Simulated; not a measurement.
**Band-structure calculation, with input and output: Mo5Si3 (part 2 of 2)**

The same run, continued: Mo5Si3 (I4/mcm, 16 atoms in the cell); DFT PBEsol, scalar-relativistic, plane waves, PAW, no spin polarisation; cutoff 420 eV, 8×8×8 k-mesh, Gaussian smearing of 0.1 eV. The structure derives from an entry of the Crystallography Open Database.

Geometry of the input (Å; fractional positions):
```
-4.8021  4.8021  2.4354
4.8021  -4.8021  2.4354
4.8021  4.8021  -2.4354
Si 0.2500  0.2500  0.0000
Si 0.7500  0.7500  0.0000
Si 0.6675  0.1675  0.8350
Si 0.1675  0.3325  0.5000
Si 0.3325  0.8325  0.1650
Si 0.8325  0.6675  0.5000
Mo 0.7500  0.2500  0.5000
Mo 0.2500  0.7500  0.5000
Mo 0.2243  0.0766  0.3009
Mo 0.0766  0.7757  0.8523
Mo 0.7757  0.9234  0.6991
Mo 0.9234  0.2243  0.1477
Mo 0.2757  0.5766  0.8523
Mo 0.4234  0.2757  0.6991
Mo 0.7243  0.4234  0.1477
Mo 0.5766  0.7243  0.3009
```

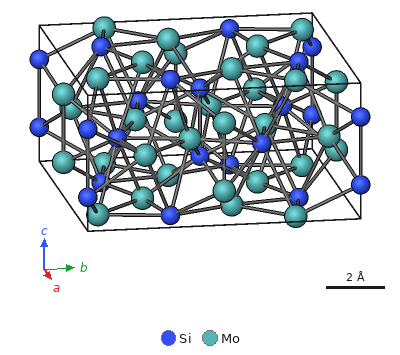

**Figure 1.** The input geometry (ball-and-stick view of the cell 2 times as large as that of the calculation, set on its symmetry axes, seen slightly off an axis). An atom can appear more than once, as a periodic image.

Log, continued
```
--- Forces (eV/Å), atoms counted from 1 ---
  atom   1  Si     0.00000000     0.00000000     0.00000000
  atom   2  Si     0.00000000     0.00000000     0.00000000
  atom   3  Si    -0.00019253    -0.00019253     0.00000000
  atom   4  Si     0.00019253    -0.00019253    -0.00000000
  atom   5  Si     0.00019253     0.00019253     0.00000000
  atom   6  Si    -0.00019253     0.00019253     0.00000000
  atom   7  Mo    -0.00000000    -0.00000000     0.00000000
  atom   8  Mo     0.00000000     0.00000000     0.00000000
  atom   9  Mo    -0.00017972    -0.00004032    -0.00000000
  atom  10  Mo     0.00004032    -0.00017972     0.00000000
  atom  11  Mo     0.00017972     0.00004032    -0.00000000
  atom  12  Mo    -0.00004032     0.00017972     0.00000000
  atom  13  Mo    -0.00017972     0.00004032     0.00000000
  atom  14  Mo     0.00004032     0.00017972    -0.00000000
  atom  15  Mo     0.00017972    -0.00004032     0.00000000
  atom  16  Mo    -0.00004032    -0.00017972    -0.00000000
  max |Σ_I F_I| component: 1.84e-17 eV/Å
--- Stress (GPa, compression-positive) ---
       -0.002751       0.000000       0.000000
        0.000000      -0.002751       0.000000
        0.000000      -0.000000       0.001754
  P = ⅓ Tr σ = -0.0012 GPa (-0.012 kbar)
--- Band table (eV; the first three rows and the last of 59) ---
  k-point 0: bands = ["-42.2539", "-42.1322", "-42.1002", "-42.1002", "-42.0565", "-42.0448", "-42.0166", "-42.0166", "-41.9887", "-41.8523", "-17.6170", "-16.5979", "-16.5972", "-16.5972", "-16.5466", "-16.5453", "-16.5453", "-16.4417", "-16.4290", "-16.4014", "-16.4014", "-16.3080", "-16.2471", "-16.2444", "-16.1779", "-16.1779", "-16.0911", "-16.0911", "-16.0743", "-16.0484", "-16.0016", "-16.0016", "-15.9868", "-15.9782", "-15.9782", "-15.9426", "-15.9355", "-15.9355", "-15.9102", "-15.1666", "7.0960", "8.8576", "9.9122", "10.2303", "10.2303", "12.0452", "12.5906", "12.6369", "12.6369", "13.0107", "13.9686", "13.9686", "14.0793", "14.2144", "14.2163", "14.2579", "14.2579", "14.2748", "14.9272", "14.9899", "14.9899", "15.0708", "15.0708", "15.2856", "15.3089", "15.5525", "15.9202", "15.9202", "16.1934", "16.7064", "16.7064", "16.7469", "16.7844", "16.7862", "17.0638", "17.6841", "17.6841", "18.3478", "18.6632", "18.6632", "19.1027", "19.1772", "19.3840", "19.3840", "19.5759", "19.7500", "19.7500", "19.8230", "19.8668", "20.3978", "20.6765", "20.9124", "20.9124", "20.9569", "21.4706", "21.4706", "21.4782", "21.5864", "21.5864", "21.7666", "21.7773", "22.2180", "22.2180", "22.4775", "22.5152", "22.8916", "23.5299", "23.5507", "23.9516", "23.9516", "24.1295", "24.2638", "24.9468", "24.9468", "25.2678", "25.4681", "25.5033", "25.9478", "25.9478", "26.7112", "26.9320", "26.9320"]
  k-point 1: bands = ["-42.2537", "-42.1315", "-42.1021", "-42.0991", "-42.0558", "-42.0478", "-42.0162", "-42.0145", "-41.9888", "-41.8523", "-17.6169", "-16.6180", "-16.5932", "-16.5719", "-16.5695", "-16.5443", "-16.5205", "-16.4421", "-16.4366", "-16.4097", "-16.3973", "-16.3110", "-16.2486", "-16.2414", "-16.1768", "-16.1762", "-16.0932", "-16.0853", "-16.0706", "-16.0557", "-16.0109", "-15.9961", "-15.9904", "-15.9782", "-15.9658", "-15.9579", "-15.9399", "-15.9250", "-15.9073", "-15.1666", "7.1392", "8.8480", "9.8042", "10.2314", "10.2407", "12.0261", "12.4562", "12.7234", "12.7337", "13.0313", "13.8182", "14.0031", "14.0086", "14.1966", "14.1992", "14.2528", "14.3394", "14.4491", "14.8897", "14.9693", "14.9880", "15.0302", "15.0758", "15.2779", "15.4652", "15.5841", "15.9057", "16.0437", "16.2023", "16.6371", "16.6817", "16.7313", "16.8300", "16.8820", "17.1037", "17.6171", "17.7036", "18.2886", "18.5698", "18.6177", "19.0084", "19.1959", "19.2688", "19.4308", "19.5449", "19.6008", "19.7257", "19.8868", "19.9661", "20.4747", "20.7076", "20.7373", "20.8932", "20.9688", "21.3756", "21.4672", "21.4810", "21.4905", "21.6549", "21.7478", "21.8979", "21.9131", "22.3824", "22.6748", "22.7686", "22.8149", "23.4730", "23.5075", "23.9386", "24.0732", "24.1145", "24.3105", "24.6442", "24.8372", "25.5483", "25.5667", "25.7973", "25.9604", "26.1436", "26.3100", "26.8686", "27.0552"]
  k-point 2: bands = ["-42.2531", "-42.1295", "-42.1070", "-42.0961", "-42.0546", "-42.0543", "-42.0155", "-42.0106", "-41.9890", "-41.8523", "-17.6168", "-16.6287", "-16.5884", "-16.5831", "-16.5495", "-16.5420", "-16.4971", "-16.4476", "-16.4432", "-16.4269", "-16.4011", "-16.3101", "-16.2479", "-16.2430", "-16.1735", "-16.1661", "-16.0972", "-16.0787", "-16.0699", "-16.0639", "-16.0260", "-15.9912", "-15.9865", "-15.9781", "-15.9742", "-15.9511", "-15.9486", "-15.9196", "-15.9006", "-15.1666", "7.2559", "8.8034", "9.5976", "10.2329", "10.2337", "11.9825", "12.3563", "12.7197", "12.8781", "13.1460", "13.6552", "13.8078", "14.0821", "14.2406", "14.2514", "14.2795", "14.4054", "14.5430", "14.8066", "14.9179", "15.0484", "15.0925", "15.1248", "15.1973", "15.6760", "15.6978", "15.9845", "16.2260", "16.3470", "16.5170", "16.6298", "16.6883", "16.8954", "17.0238", "17.1983", "17.4481", "17.7665", "18.1642", "18.3816", "18.5119", "18.7664", "19.0459", "19.2695", "19.3755", "19.3809", "19.4974", "19.8132", "19.8695", "20.0864", "20.4351", "20.5372", "20.7340", "20.7393", "21.1968", "21.2578", "21.3999", "21.4047", "21.4372", "21.4948", "21.7649", "21.9572", "22.1568", "22.6313", "22.6322", "22.9430", "23.0393", "23.2670", "23.4072", "24.0059", "24.2049", "24.2684", "24.4493", "24.5610", "24.8588", "25.4592", "25.5495", "25.9687", "25.9778", "26.1329", "26.5780", "26.7606", "26.9293"]
  k-point 58: bands = ["-42.2508", "-42.1141", "-42.1141", "-42.0975", "-42.0818", "-42.0517", "-42.0033", "-42.0033", "-41.9927", "-41.8523", "-17.6164", "-16.6138", "-16.5940", "-16.5940", "-16.5207", "-16.5207", "-16.4940", "-16.4703", "-16.4703", "-16.4492", "-16.3820", "-16.2757", "-16.2551", "-16.2208", "-16.1727", "-16.1727", "-16.1187", "-16.0921", "-16.0643", "-16.0471", "-16.0471", "-16.0430", "-16.0430", "-15.9534", "-15.9534", "-15.9352", "-15.9352", "-15.9248", "-15.8722", "-15.1668", "7.6960", "9.0918", "9.0918", "9.8731", "9.8947", "11.7269", "12.2372", "12.7475", "12.7475", "12.7693", "13.5789", "13.8079", "14.0415", "14.0415", "14.2672", "14.7439", "14.7439", "14.8369", "15.1659", "15.1659", "15.3058", "15.4446", "15.8166", "15.8962", "15.8962", "16.1179", "16.1864", "16.1864", "16.3019", "16.3458", "16.3458", "16.7096", "16.7757", "17.1258", "17.5257", "17.5257", "17.6142", "17.8983", "17.9312", "18.0146", "18.0146", "18.6446", "19.0616", "19.0616", "19.1897", "19.2124", "19.2124", "19.5192", "19.5530", "19.9041", "20.1918", "21.0051", "21.0310", "21.0310", "21.2652", "21.4361", "21.4361", "21.6285", "22.1163", "22.1163", "22.2947", "22.4608", "22.7075", "22.7096", "22.8399", "22.8399", "23.4433", "24.2809", "24.4926", "24.7088", "24.7088", "25.0291", "25.0725", "25.0952", "25.0952", "25.1452", "25.1452", "25.2102", "25.8922", "26.4269", "26.7744", "26.7744"]
--- Löwdin populations: 16 sites ---
  site symbol       q [e]
     0     Si      3.9613
     1     Si      3.9613
     2     Si      3.9962
     3     Si      3.9962
     4     Si      3.9962
     5     Si      3.9962
     6     Mo     13.8837
     7     Mo     13.8837
     8     Mo     13.8941
     9     Mo     13.8941
    10     Mo     13.8941
    11     Mo     13.8941
    12     Mo     13.8941
    13     Mo     13.8941
    14     Mo     13.8941
    15     Mo     13.8941
  spilling = 0.007150 (of n_electrons = 164.000000)
```

File populations.tsv
```
# site	symbol	l	j	q
# orbitals = lowdin
# n_electrons = 164.000000
# spilling = 0.007150
0	Si	0_3S	-	1.111128
0	Si	1_3P	-	2.850200
1	Si	0_3S	-	1.111128
1	Si	1_3P	-	2.850200
2	Si	0_3S	-	1.155146
2	Si	1_3P	-	2.841069
3	Si	0_3S	-	1.155146
3	Si	1_3P	-	2.841069
4	Si	0_3S	-	1.155146
4	Si	1_3P	-	2.841069
5	Si	0_3S	-	1.155146
5	Si	1_3P	-	2.841069
6	Mo	0_4S	-	1.930505
6	Mo	0_5S	-	0.552796
6	Mo	1_4P	-	5.977959
6	Mo	2_4D	-	5.422424
7	Mo	0_4S	-	1.930505
7	Mo	0_5S	-	0.552796
7	Mo	1_4P	-	5.977959
7	Mo	2_4D	-	5.422424
8	Mo	0_4S	-	1.939124
8	Mo	0_5S	-	0.513871
8	Mo	1_4P	-	5.984072
8	Mo	2_4D	-	5.456996
9	Mo	0_4S	-	1.939124
9	Mo	0_5S	-	0.513871
9	Mo	1_4P	-	5.984072
9	Mo	2_4D	-	5.456996
10	Mo	0_4S	-	1.939124
10	Mo	0_5S	-	0.513871
10	Mo	1_4P	-	5.984072
10	Mo	2_4D	-	5.456996
11	Mo	0_4S	-	1.939124
11	Mo	0_5S	-	0.513871
11	Mo	1_4P	-	5.984072
11	Mo	2_4D	-	5.456996
12	Mo	0_4S	-	1.939124
12	Mo	0_5S	-	0.513871
12	Mo	1_4P	-	5.984072
12	Mo	2_4D	-	5.456996
13	Mo	0_4S	-	1.939124
13	Mo	0_5S	-	0.513871
13	Mo	1_4P	-	5.984072
13	Mo	2_4D	-	5.456996
14	Mo	0_4S	-	1.939124
14	Mo	0_5S	-	0.513871
14	Mo	1_4P	-	5.984072
14	Mo	2_4D	-	5.456996
15	Mo	0_4S	-	1.939124
15	Mo	0_5S	-	0.513871
15	Mo	1_4P	-	5.984072
15	Mo	2_4D	-	5.456996
```

Key numbers

- outcome: converged
- space group (tolerance 0.01 Å): I4/mcm (140)
- electrons treated: 164
- free energy: −52711.0054 eV
- Fermi energy: 18.842 eV
- gap on the k-point mesh: none (metallic)
- pressure: 0.00 GPa
- largest force (length of the vector): under 0.001 eV/Å
- hardware: 4 threads of Intel Xeon @ 2.50GHz (Skylake/Cascade Lake), 192 GiB of memory available, shared host
- wall time: 2.3 min (CPU time 8.8 min)
- peak memory: 2.8 GiB
